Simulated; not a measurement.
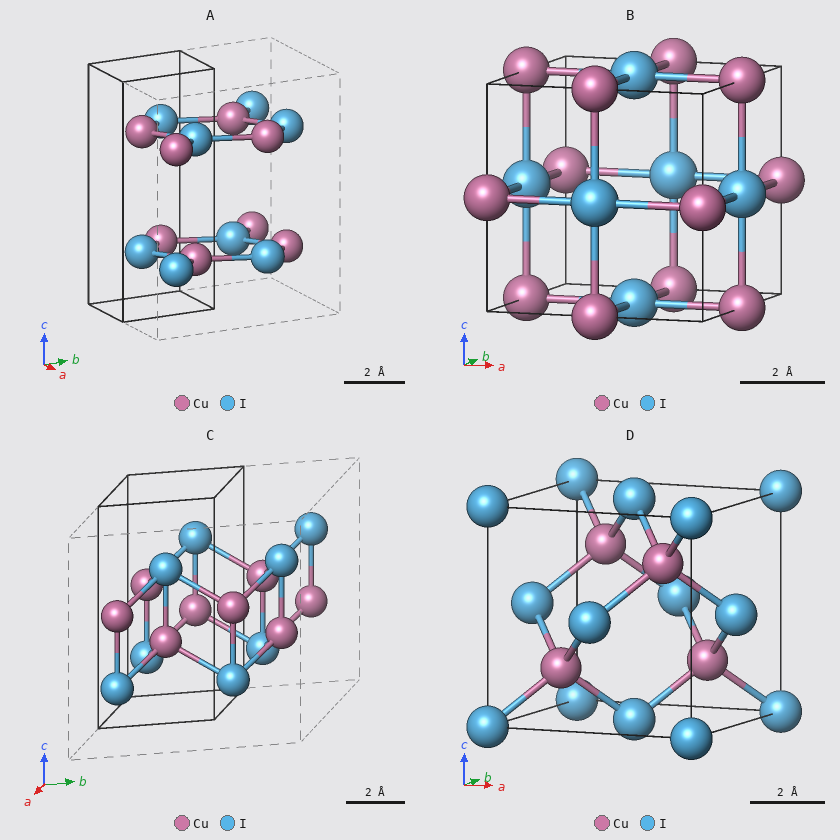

Four structures of CuI, each relaxed to rest (conventional cells in solid outline, small ones repeated, each panel with its own scale). Method: DFT PBE, scalar-relativistic, plane waves, PAW, without spin polarisation.

**Give the type and space group of each panel.**

A: 4 atoms a cell on a primitive hexagonal lattice, P6_3/mmc; B: 6 atoms a cell on a primitive cubic lattice, Pm-3m; C: 4 atoms a cell on a primitive hexagonal lattice, P-3m1; D: zinc blende (sphalerite type), F-43m.

**Rank them by energy, lowest first.**

C, then D (+8 meV/atom), A (+83 meV/atom) and B (+407 meV/atom), energies at zero smearing.

**Collect the results in a table.**

| panel | structure | E − E(lowest) (meV/atom) | volume (Å³/atom) | gap (eV) |
| --- | --- | --- | --- | --- |
| C | P-3m1 | 0 | 30.2 | 1.68 |
| D | F-43m | 8 | 28.1 | 1.10 |
| A | P6_3/mmc | 83 | 34.2 | 1.15 |
| B | Pm-3m | 407 | 28.0 | metal |

Some of these may be structure types tried for this composition rather than known phases, and the most stable form need not be among them. Gaps are taken on the k-mesh, the band path or extra points of each run.

Wall-clock times: PBE single point (2 atoms), 0.74 s on 8 threads; PBE cell relaxation (3 runs, 4 to 6 atoms), 13 s to 2.9 min each on one thread. They ran on various Arm Neoverse and Intel Xeon processors. Each time covers all that its run computed. The hosts were shared, and the program was a development build.
